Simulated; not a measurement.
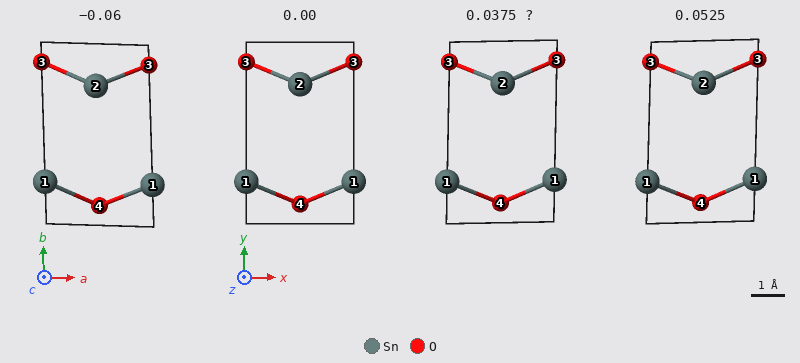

A scan of a crystal of SnO (Pmn2_1): the cell is strained in shear in the xy plane, with the atoms kept at their fractional coordinates. x, y and z are the Cartesian axes of the input. The picture is a ball-and-stick view of the cell of the calculation, repeated 1 × 1 × 2 with one cell outlined, seen along the c axis.

Level of theory: DFT PBEsol, scalar-relativistic, plane waves, PAW. Settings: plane-wave cutoff 420 eV; k-point mesh 8 × 6 × 6; occupations gaussian; smearing width 0.05 eV; no spin polarisation. Energies (free energies at the smearing named) are counted from the cell as listed in its source, which wasn't relaxed.

| engineering shear strain | E − E(ref) (meV/atom) |
| --- | --- |
| −0.0600 | 5.58 |
| −0.0300 | 1.40 |
| 0.0000 | 0.00 |
| 0.0075 | 0.09 |
| 0.0150 | 0.36 |
| 0.0225 | 0.78 |
| 0.0375 | ? |
| 0.0450 | 3.13 |
| 0.0525 | 4.25 |

### Estimate the missing energy from the other rows, and compare with the calculation.

A straight line between the two neighbours gives 2.35 meV/atom. A cubic through the four nearest rows (0.0150, 0.0225, 0.0450, 0.0525) gives, with Lagrange weights, (−0.2000)(0.36) + (0.5000)(0.78) + (1.0000)(3.13) + (−0.3000)(4.25) = 2.17 meV/atom. The calculation gives 2.18 meV/atom, so the cubic is 0.01 meV/atom too low and the straight line 0.17 meV/atom too high, as the curve bends upwards here.

The whole profile:

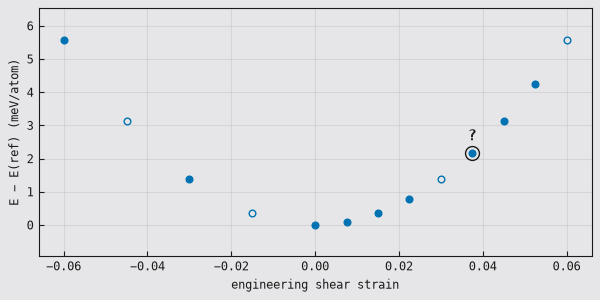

Limits of the set-up: layers or molecules are held without a dispersion correction, so any spacing between them is unreliable.

Cost: 9 of the runs behind this (PBEsol single point; inputs of 4 atoms) took 5.1 to 25 s of wall time each (median 17 s), on 1 to 2 threads of Arm Neoverse V1 or Arm Neoverse V2. Launch command of the longest: `dft run input.yaml --threads 1 --pin off --max-ram 2560MiB --backend cpu --events-out ev --progress --plain --runs-dir out`. The hosts were shared with other jobs. The program was a development build.
